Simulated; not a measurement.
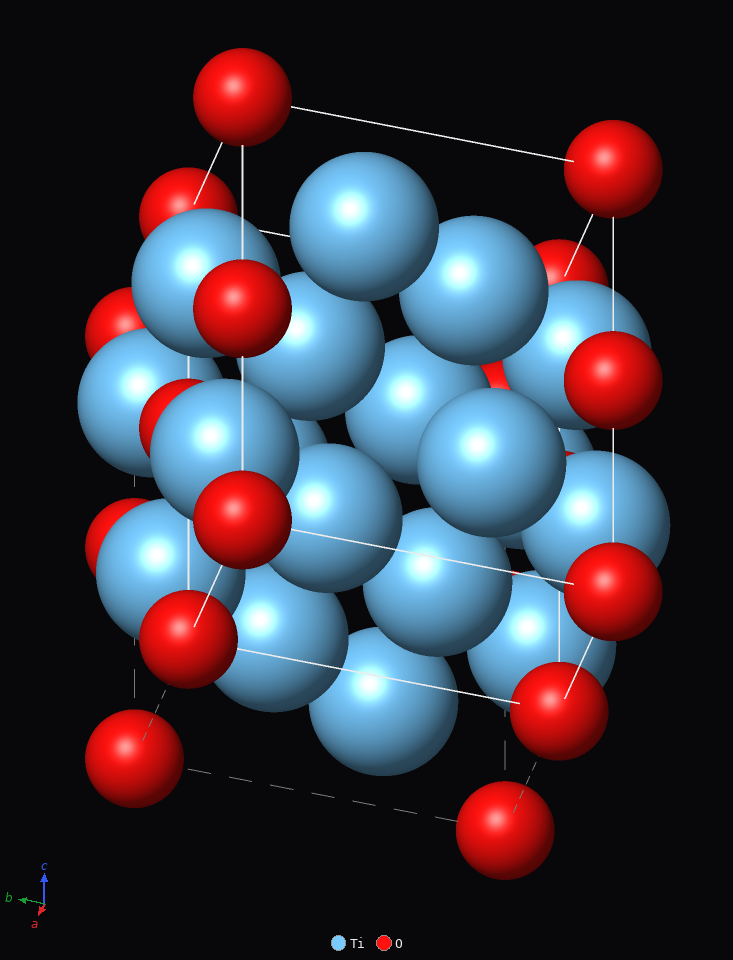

Figure: spheres-only view from a general direction. The structure is repeated 2×1×1 times; solid lines mark one conventional unit cell. Cell: a = 5.129 Å, b = 5.129 Å, c = 4.854 Å, α = 90.00°, β = 90.00°, γ = 120.00°.

What structure is drawn here?

- It has the composition Ti3O.
- Space group P6_3/mcm (No. 193), lattice primitive hexagonal.
- Atoms per cell: 8 (6 Ti, 2 O).

The initial geometry was a structure listed in the Materials Project. Earlier steps of the study, as a rule a relaxation of our own, may have changed the cell and positions, so they can lie some per cent off the listed ones. It was run through an electronic-structure code as a DFT input.

Time and hardware: the r2SCAN single point behind this (8 atoms in its input) took 50 s on 2 threads of Arm Neoverse V2, with a peak memory of 0.91 GiB. The host was shared, so the time is rough. The program was a development build.
